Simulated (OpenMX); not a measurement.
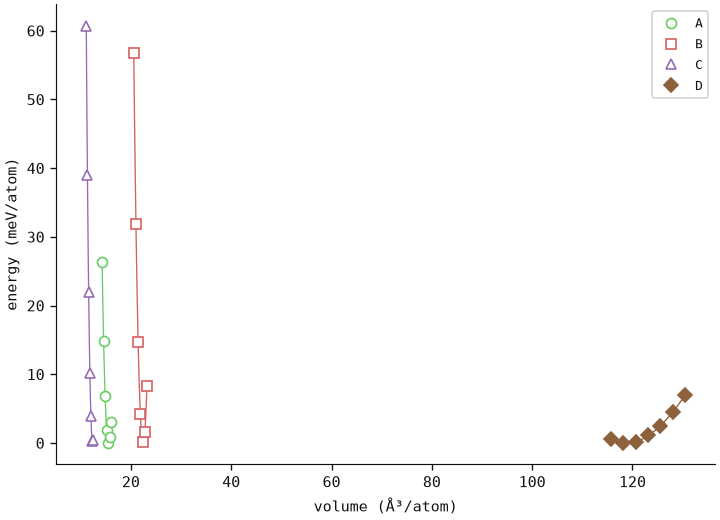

The plot gives the computed energy against volume, with one curve for each element, for Cs, Cu, Hf and Zn (all in space group Fm-3m (No. 225)). The labels are replaced by letters.

How it was computed, with OpenMX 3.8.5: DFT in numerical atomic orbitals with pseudopotentials, no spin polarisation; energies at scaled volumes of the given cell, shape and fractions fixed, counted from the fit's minimum, third-order Birch-Murnaghan fit. Level: PBE.

- occupations: Fermi–Dirac
- smearing width: 0.05 eV
- potentials: OpenMX 2013 PBE set

Which letter stands for which compound?

A: Zn; B: Hf; C: Cu; D: Cs.

Keep in mind: one d function on a transition metal (Cu).

Timing: 28 of the runs behind this (PBE single point) took 22 to 76 s of wall time each (median 55 s), on one thread of Arm Neoverse V1 or Intel Xeon Platinum 8375C (Ice Lake). The hosts were shared with other jobs.
